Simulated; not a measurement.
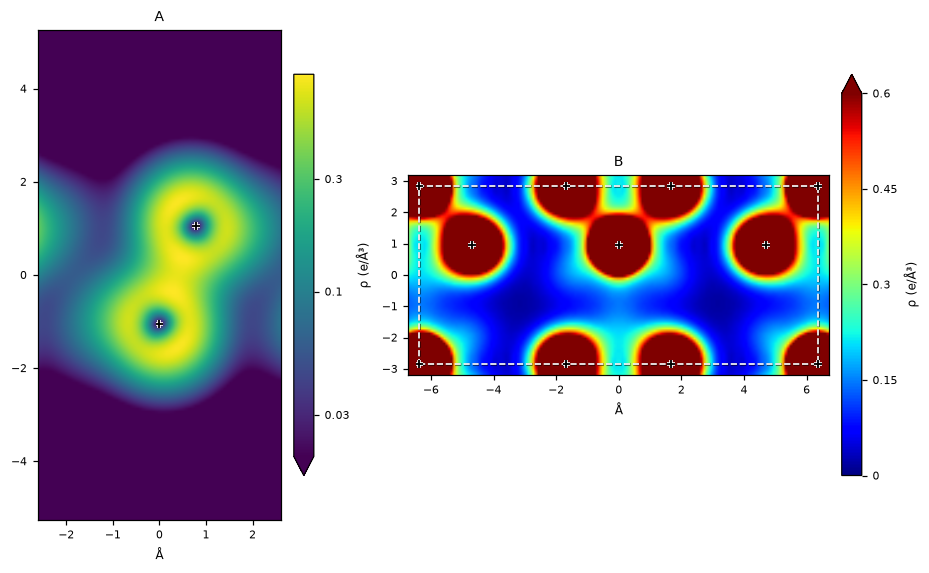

The valence electron density of 2 systems, each on a plane through atoms (crosses mark nuclei in the plane).

Level of theory: DFT PBE+D3(BJ), scalar-relativistic, plane waves, PAW.

System 1: P (slab), the (100) plane of the calculation cell, a cut from vacuum to vacuum. Changed on purpose from its base cell (biaxial strain +0.020, atoms relaxed).

```
P
1.0
     3.36211    0.00000    0.00000
     0.00000    4.52794    0.00000
     0.00000    0.00000   30.33671
P
4
Cartesian
  1.6811 4.1363 14.1148
  0.0000 2.6556 14.1148
  1.6811 0.3917 16.2219
  0.0000 1.8723 16.2219
```

System 2: MoSe2, the (110) plane of the conventional cell. Space group P6₃/mmc; a cell that goes back to a database of computed crystals (as listed there, or changed since), not necessarily the ambient phase; computed without spin polarisation.

```cif
data_structure
_symmetry_space_group_name_H-M 'P 1'
_symmetry_Int_Tables_number 1
_cell_length_a 3.2770
_cell_length_b 3.2770
_cell_length_c 12.7339
_cell_angle_alpha 90.000
_cell_angle_beta 90.000
_cell_angle_gamma 120.000
_cell_volume 118.43
loop_
_atom_site_label
_atom_site_type_symbol
_atom_site_fract_x
_atom_site_fract_y
_atom_site_fract_z
_atom_site_occupancy
Mo1 Mo 0.66667 0.33333 0.25004 1
Mo2 Mo 0.33333 0.66667 0.74996 1
Se1 Se 0.33333 0.66667 0.38150 1
Se2 Se 0.66667 0.33333 0.88143 1
Se3 Se 0.33333 0.66667 0.11857 1
Se4 Se 0.66667 0.33333 0.61850 1
```

**Match each panel to its system.**

Panel A is system 1, P: the plane holds P. P–P (2.25 Å): ρ is about 0.73 e/Å³ halfway. Panel B is system 2, MoSe2: the plane holds Mo and Se. Mo–Se (2.53 Å): ρ at the midpoint is about 0.53 e/Å³.

Wall-clock times: PBE+D3(BJ) cell relaxation (6 atoms), 24 s on one thread of Intel Xeon Platinum 8259CL (Skylake/Cascade Lake); PBE+D3(BJ) relaxation (4 atoms), 58 s on one thread of Intel Xeon at 2.7 GHz. Launch command: `dft run input.yaml --threads 1 --pin off --max-ram 2560MiB --backend cpu --events-out ev --progress --plain --runs-dir out`. Each time covers all that its run computed. The hosts were shared, and the program was a development build.
